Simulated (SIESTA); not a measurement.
**ZnGeAs2: 7 runs along one coordinate**

System: ZnGeAs2 (8 atoms in the cell).
Method: Kohn-Sham DFT of a periodic cell, LDA, PseudoDojo 0.4 standard, converted to PSML, no spin polarisation (SIESTA 5.4.2).

The 7 runs differ only in the geometry, by an even scaling of the cell at fixed fractional positions. The structure derives from an entry of the Crystallography Open Database.

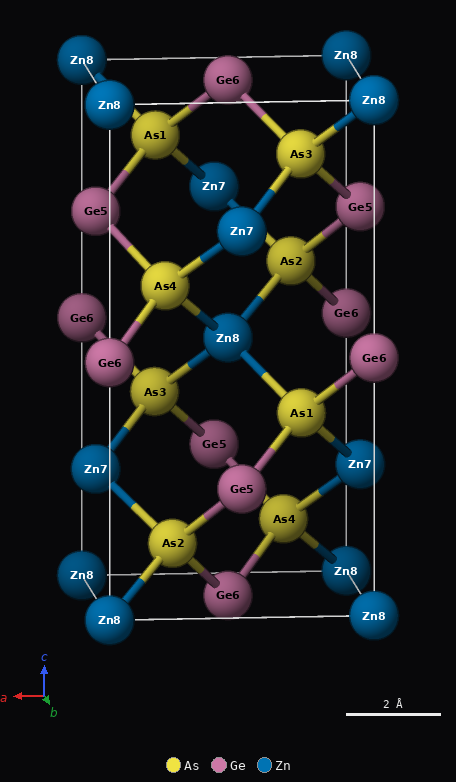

Figure 1. The structure of run 4 (ball-and-stick view of the cell 2 times as large as that of the calculation, set on its symmetry axes, seen at an oblique angle; atoms are numbered from 1 in the order of the input). An atom can appear more than once, as a periodic image.

## Input of run 4
```
SystemName                      ZnGeAs2
SystemLabel                     ZnGeAs2
NumberOfSpecies                 3
NumberOfAtoms                   8
%block ChemicalSpeciesLabel
  1  33 As
  2  32 Ge
  3  30 Zn
%endblock ChemicalSpeciesLabel

LatticeConstant                 1.0 Ang
%block LatticeVectors
    -2.8350000000     2.8350000000     5.5750000000
     2.8350000000    -2.8350000000     5.5750000000
     2.8350000000     2.8350000000    -5.5750000000
%endblock LatticeVectors
AtomicCoordinatesFormat         Fractional
%block AtomicCoordinatesAndAtomicSpecies
     0.1390000000     0.6250000000     0.0140000000  1  As
     0.8750000000     0.8610000000     0.4860000000  1  As
     0.6110000000     0.1250000000     0.9860000000  1  As
     0.3750000000     0.3890000000     0.5140000000  1  As
     0.2500000000     0.7500000000     0.5000000000  2  Ge
     0.5000000000     0.5000000000     0.0000000000  2  Ge
     0.7500000000     0.2500000000     0.5000000000  3  Zn
     0.0000000000     0.0000000000     0.0000000000  3  Zn
%endblock AtomicCoordinatesAndAtomicSpecies

%block kgrid.MonkhorstPack
    5   0   0  0.0
    0   5   0  0.0
    0   0   5  0.0
%endblock kgrid.MonkhorstPack
XC.Functional                   LDA
XC.Authors                      PW92
PAO.BasisSize                   DZP
PAO.EnergyShift                 0.003 Ry
Mesh.Cutoff                     800 Ry
OccupationFunction              FD
ElectronicTemperature           0.05 eV
MaxSCFIterations                120
SCF.MustConverge                false
SCF.Mixer.Method                Pulay
SCF.Mixer.Weight                0.25
SCF.Mixer.History               8
SCF.DM.Tolerance                5.0e-05
SCF.H.Tolerance                 1.0e-03 eV
WriteForces                     true
Charge.Mulliken                 end
%block PAO.Basis
  As 4
  n=4 0 2
    5.501 0.000
  n=4 1 2
    7.297 0.000
  n=3 2 2
    2.890 0.000
  n=4 2 1
    7.297
  Ge 4
  n=4 0 2
    5.960 0.000
  n=4 1 2
    8.098 0.000
  n=3 2 2
    3.189 0.000
  n=4 2 1
    8.098
  Zn 5
  n=3 0 2
    2.281 0.000
  n=4 0 2
    6.292 0.000
  n=3 1 2
    2.537 0.000
  n=4 1 1
    6.292
  n=3 2 2
    4.164 0.000
%endblock PAO.Basis
```

Command:
```bash
siesta < ZnGeAs2.fdf > ZnGeAs2.out 2>&1
```

Run 5 differs from it as follows:
```diff
-    -2.8350000000     2.8350000000     5.5750000000
-     2.8350000000    -2.8350000000     5.5750000000
-     2.8350000000     2.8350000000    -5.5750000000
+    -2.8537753816     2.8537753816     5.6119216058
+     2.8537753816    -2.8537753816     5.6119216058
+     2.8537753816     2.8537753816    -5.6119216058
```

## Results, with one run withheld

| run | volume per atom (Å³) | free energy per atom, from the lowest run given (meV) | pressure (GPa) | gap on the mesh (eV) |
| --- | --- | --- | --- | --- |
| 1 | 21.060 | 13.41 | 4.31 | 0.68 |
| 2 | 21.508 | 4.13 | 2.37 | 0.51 |
| 3 | 21.956 | 0.00 | 0.63 | 0.35 |
| 4 | 22.404 | 0.42 | −0.89 | 0.20 |
| 5 | 22.852 | ? | ? | ? |
| 6 | 23.300 | 12.78 | −3.41 | 0.00 |
| 7 | 23.748 | 23.83 | −4.47 | 0.08 |

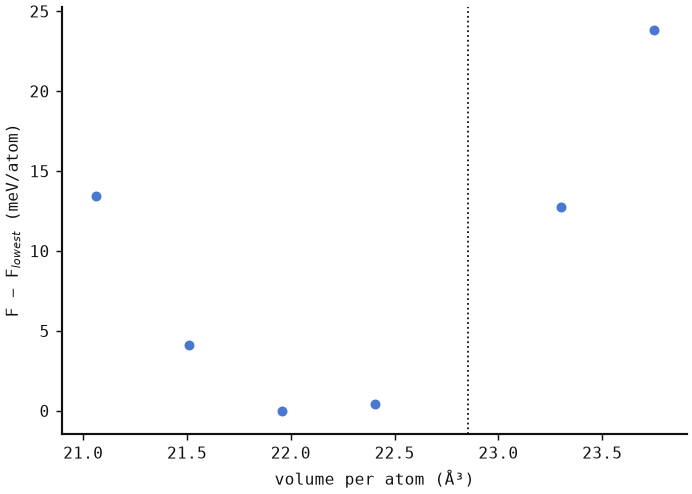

Figure 2. Free energy per atom of the runs given; the dotted line marks run 5.

What should run 5 give?

A cubic polynomial in V^(−2/3) (the Birch–Murnaghan form), fitted to the 6 runs given, misses them by under 0.01 meV per atom. With x = V^(−2/3) − 0.12624 Å⁻², it reads F = −0.071575 − 894.29 x + 7.2961e+05 x² + 3.6193e+06 x³ (meV per atom). At run 5 it gives 4.84 meV per atom, and the run itself gives 4.85. The slope of the fit gives a pressure −dF/dV of −2.24 GPa there, and the run prints −2.23 GPa. The fit has its minimum at 22.134 Å³ per atom, where V d²F/dV² gives 76.2 GPa. Cell shape and fractional positions are held, so this is the stiffness under even scaling; the relaxed bulk modulus wasn't computed. The gap on the mesh lies between 0.00 eV (run 6) and 0.68 eV (run 1); run 5 has 0.06 eV. These are gaps of this functional on this mesh, which can miss the band edges; they aren't the measured gap.

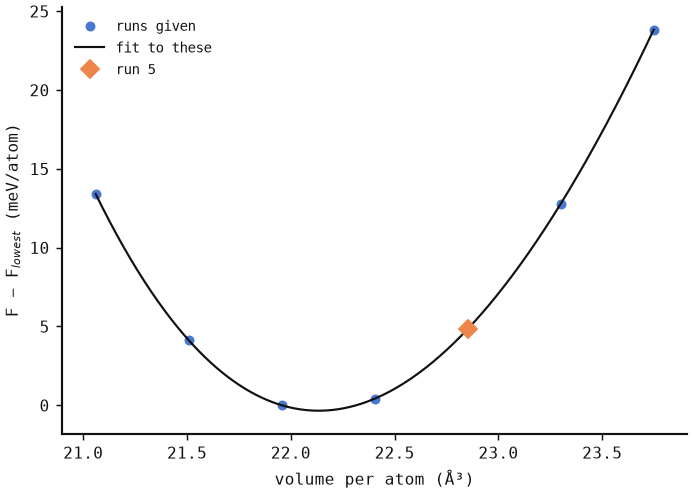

Figure 3. The fit and the withheld run.

## Some lines of the output (run 5)
```
[...]
outcell: Cell volume (Ang**3)        :    182.8147
stepf: Fermi-Dirac step function
siesta: Etot    =    -27694.432474
siesta: FreeEng =    -27694.448864
        iscf     Eharris(eV)        E_KS(eV)     FreeEng(eV)     dDmax    Ef(eV) dHmax(eV)
siesta: E_KS(eV) =           -27757.6149
siesta: E_KS - E_eggbox =    -27757.6149
siesta: Etot    =    -27757.614876
siesta: FreeEng =    -27757.616464
siesta:         Fermi =      -4.225956
siesta: Cell volume =        182.814720 Ang**3
    Orbital volume contribution        =           6.964453 eV
```

Notes: Points of doubt noted for this run: mulliken charges of long orbitals; valence orbitals made in semicore potential. With a small basis of atomic orbitals these values can differ much from converged plane-wave results.

Time and hardware: 7 timed runs behind this (LDA single point; inputs of 8 atoms) needed 2.7 to 3.2 min of wall time each (median 2.9 min), on one thread of Arm Neoverse V1. The hosts were shared with other jobs, which can slow a run.
